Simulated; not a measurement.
System: CaGaSiH, space group P3m1 (No. 156).

Starting cell:
```
CELL_PARAMETERS angstrom
4.09110 0.00000 0.00000
-2.04555 3.54300 0.00000
0.00000 0.00000 4.76280
ATOMIC_POSITIONS crystal
Ca 0.33333 0.66667 0.00000
Ga 0.00000 0.00000 0.55680
Si 0.66667 0.33333 0.43370
H 0.00000 0.00000 0.92500
```

Method: homogeneous strain of a crystal along one Voigt pattern with engineering shear, fractional coordinates fixed, by plane-wave density functional theory with PAW datasets, free energies less that of the undisturbed cell, pressure positive in compression; scalar-relativistic. Level: PBEsol, no spin polarisation.

- wave cutoff: 420 eV
- k mesh: 12×12×8
- occupations: Gaussian
- smearing width: 0.03 eV
- k shift: (0, 0, 0) (mesh steps)
- start: as given
- strain pattern: (1, 1, 0, 0, 0, 0) (xx yy zz yz xz xy with engineering shear)

Describe the result: the energy change, tensile stress summed over the strain pattern, pressure and gap on the k mesh against strain. The strain takes the values −0.0200, −0.0150, −0.0100, −0.0050, 0.0000, 0.0050, 0.0100, 0.0150, 0.0175, 0.0200.

The energy falls towards negative values, so the start isn't a stationary minimum along this path. The energy change is −1.59 meV/atom at strain −0.0200 and 17.59 meV/atom at 0.0200; the lowest computed point is at strain −0.0100 (−2.98 meV/atom). The tensile stress summed over the strain pattern rises from −3.5 GPa at strain −0.0200 to 11.2 GPa at 0.0200, and changes sign near −0.0119. The pressure falls from 0.702 GPa at strain −0.0200 to −4.684 GPa at 0.0200, and changes sign near −0.0157. The gap on the k mesh stays open and runs from 0.193 eV at strain −0.0200 to 0.118 eV at 0.0200.

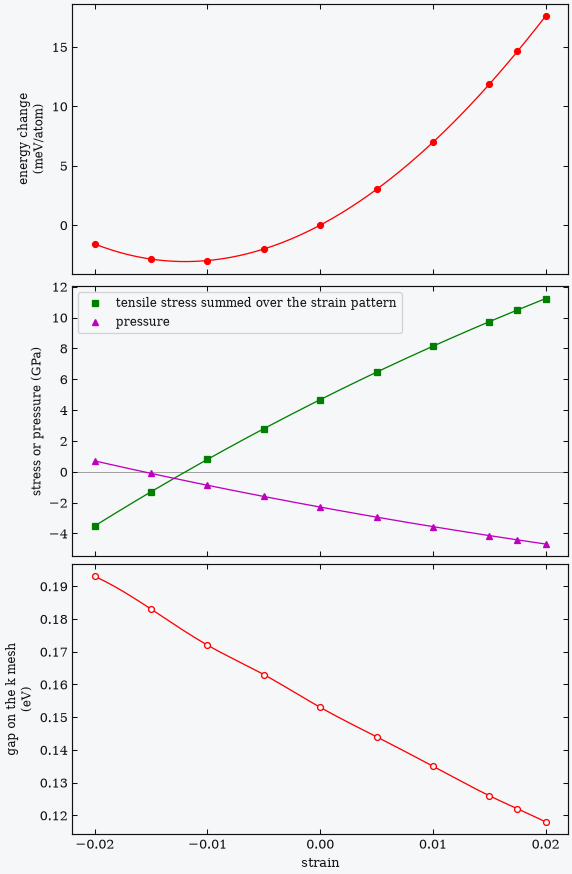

Limits of the calculation: reference crystal is not relaxed.

Time and hardware: 10 of the runs behind this (PBEsol single point; inputs of 4 atoms) took 15 to 23 s of wall time each (median 16 s), on one thread of Arm Neoverse V1 or Arm Neoverse V2. Launch command: `dft run input.yaml --threads 1 --pin off --max-ram 2560MiB --backend cpu --events-out ev --progress --plain --runs-dir out`. The hosts were shared with other jobs. The program was a development build.
